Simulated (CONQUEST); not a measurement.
**A series of single points on Ge**

System: Ge (4 atoms in the cell).
Method: Kohn-Sham DFT of a periodic cell, PBEsol, PseudoDojo NC PBEsol, no spin polarisation (CONQUEST 1.3).

The 7 runs differ only in the geometry, by an even scaling of the cell at fixed fractional positions. The structure derives from a Materials Project entry.

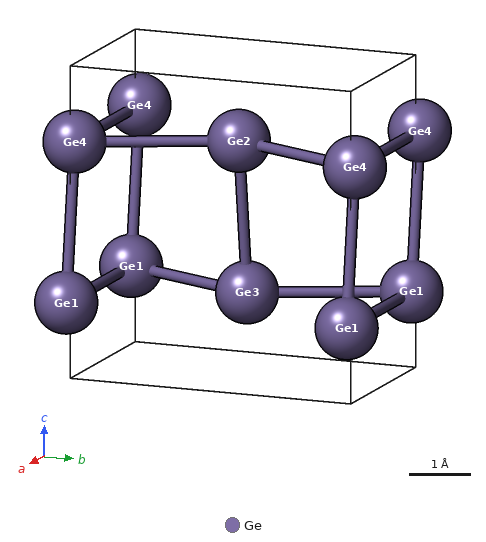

Figure 1. The structure of run 4 (ball-and-stick view of the cell of the calculation, seen slightly off an axis; atoms are numbered from 1 in the order of the input). An atom can appear more than once, as a periodic image.

**Input of run 4**
```
IO.Title Ge
IO.Coordinates coords.dat
IO.FractionalAtomicCoords T
IO.Iprint 2
IO.Iprint_init 1
General.NumberOfSpecies 1
General.PseudopotentialType hamann
AtomMove.TypeOfRun static
AtomMove.FullStress T
Grid.PointsAlongX 32
Grid.PointsAlongY 48
Grid.PointsAlongZ 60
DM.SolutionMethod diagon
Diag.MPMesh T
Diag.GammaCentred T
Diag.MPMeshX 9
Diag.MPMeshY 6
Diag.MPMeshZ 5
Diag.kT 0.00183747
minE.SCTolerance 1e-6
SC.MaxIters 100
IO.AtomChargeOutput T
%block ChemicalSpeciesLabel
1 72.610 Ge
%endblock
```

Command:
```bash
OMP_NUM_THREADS=1 Conquest
```

Lattice vectors (Å) and fractional positions of run 4:
```
   2.873894    0.000000    0.000000
   0.000000    4.991796    0.000000
   0.000000    0.000000    5.301726
Ge  0.064057  0.000000  0.250000
Ge  0.564057  0.500000  0.750000
Ge  0.435943  0.500000  0.250000
Ge  0.935943  0.000000  0.750000
```

Run 3 has the same physical settings and fractional positions; its lattice vectors (Å) are:
```
   2.854606    0.000000    0.000000
   0.000000    4.958293    0.000000
   0.000000    0.000000    5.266143
```

**Results, with one run withheld**

| run | volume per atom (Å³) | free energy per atom, from the lowest run given (meV) | pressure (GPa) |
| --- | --- | --- | --- |
| 1 | 17.874 | 13.25 | 4.68 |
| 2 | 18.254 | 4.54 | 2.69 |
| 3 | 18.634 | ? | ? |
| 4 | 19.014 | 0.00 | −0.58 |
| 5 | 19.395 | 3.15 | −1.99 |
| 6 | 19.775 | 9.50 | −3.25 |
| 7 | 20.155 | 18.79 | −4.53 |

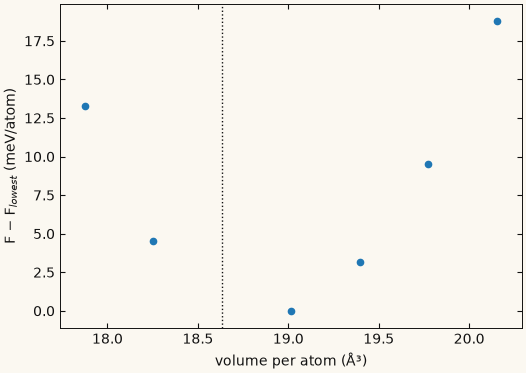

Figure 2. Free energy per atom of the runs given; the dotted line marks run 3.

Fit the runs given and predict run 3.

A cubic polynomial in V^(−2/3) (the Birch–Murnaghan form), fitted to the 6 runs given, misses them by at most 0.05 meV per atom. With x = V^(−2/3) − 0.14020 Å⁻², it reads F = 0.10623 − 972.49 x + 5.1172e+05 x² + 5.5243e+05 x³ (meV per atom). At run 3 it gives 0.30 meV per atom, and the run itself gives 0.31. The slope of the fit gives a pressure −dF/dV of 0.94 GPa there, and the run prints 0.84 GPa. The two needn't agree exactly: the fit is approximate, and the printed stress carries an error of its own. The fit has its minimum at 18.858 Å³ per atom, where V d²F/dV² gives 77.2 GPa. Cell shape and fractional positions are held, so this is the stiffness under even scaling; the relaxed bulk modulus wasn't computed.

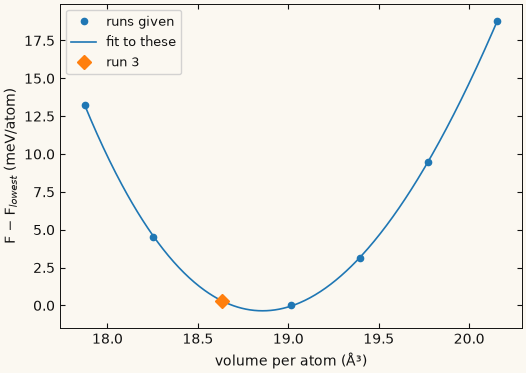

Figure 3. The fit and the withheld run.

**Some lines of the output (run 3)**
```
[...]
      Using Fermi-Dirac smearing
          Free Energy (E-TS)               :      -356.736961210715663 Ha
          DFT Total Energy                 :      -356.724247816188210 Ha
          Free Energy (E-TS)               :      -356.728910370049448 Ha
          DFT Total Energy                 :      -356.727199887918005 Ha
          Free Energy (E-TS)               :      -356.727987233496322 Ha
          DFT Total Energy                 :      -356.727531336935499 Ha
          Free Energy (E-TS)               :      -356.727988702815594 Ha
          DFT Total Energy                 :      -356.727531020574190 Ha
          Free Energy (E-TS)               :      -356.727988854896296 Ha
          DFT Total Energy                 :      -356.727531313393854 Ha
      | Free Energy as E-TS      =      -356.727988854896296 Ha
      |* DFT total energy        =      -356.727531313393854 Ha
    force: Average pressure:      0.84427214 GPa
```

Notes: With a small basis of atomic orbitals these values can differ much from converged plane-wave results.

Timing: 7 timed runs behind this (PBEsol equation of state) took 78 to 97 s of wall time each (median 90 s), on one thread of Intel Xeon Platinum 8259CL (Skylake/Cascade Lake). The hosts were shared with other jobs.
